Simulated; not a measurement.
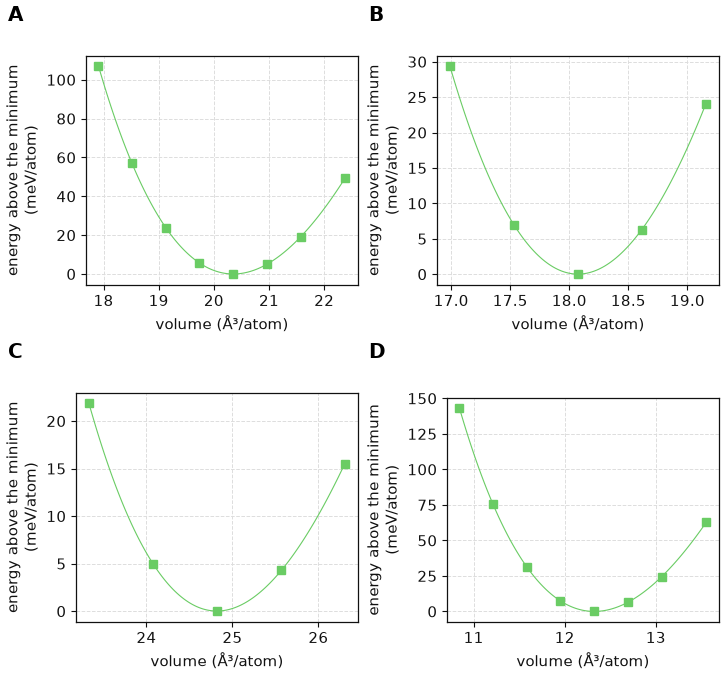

Each panel shows the energy above the minimum against volume for one of these solids: Bi₂Pd, C2/m (No. 12); Cu₃Pt, Pm-3m (No. 221); Hf₂Cu, I4/mmm (No. 139); YTiGe, P4/nmm (No. 129).

Computed with an electronic-structure code: third-order Birch-Murnaghan fit to density functional energies at scaled volumes of the given relaxed cell, shape and atoms relaxed at each volume (as far as symmetry leaves them free); energies count from the fitted minimum; plane waves with PAW datasets, Γ-centred k mesh. Level: PBEsol, no spin polarisation.

Match the panels to the solids.

A is YTiGe (energy above the minimum from −0.1 meV/atom to 107.1 meV/atom, V0 20.35 Å³/atom, B0 93 GPa); B is Hf₂Cu (energy above the minimum from 0.0 meV/atom to 29.4 meV/atom, V0 18.07 Å³/atom, B0 131 GPa); C is Bi₂Pd (energy above the minimum from 0.0 meV/atom to 21.9 meV/atom, V0 24.82 Å³/atom, B0 65.8 GPa); D is Cu₃Pt (energy above the minimum from 0.0 meV/atom to 143.2 meV/atom, V0 12.32 Å³/atom, B0 199 GPa).

Time and hardware: 26 of the runs behind this (inputs of 3 to 6 atoms) took 7.9 s to 5.6 min of wall time each (median 2.3 min), on 1 to 2 threads of various Arm Neoverse and Intel Xeon processors. The hosts were shared, and the program was a development build.
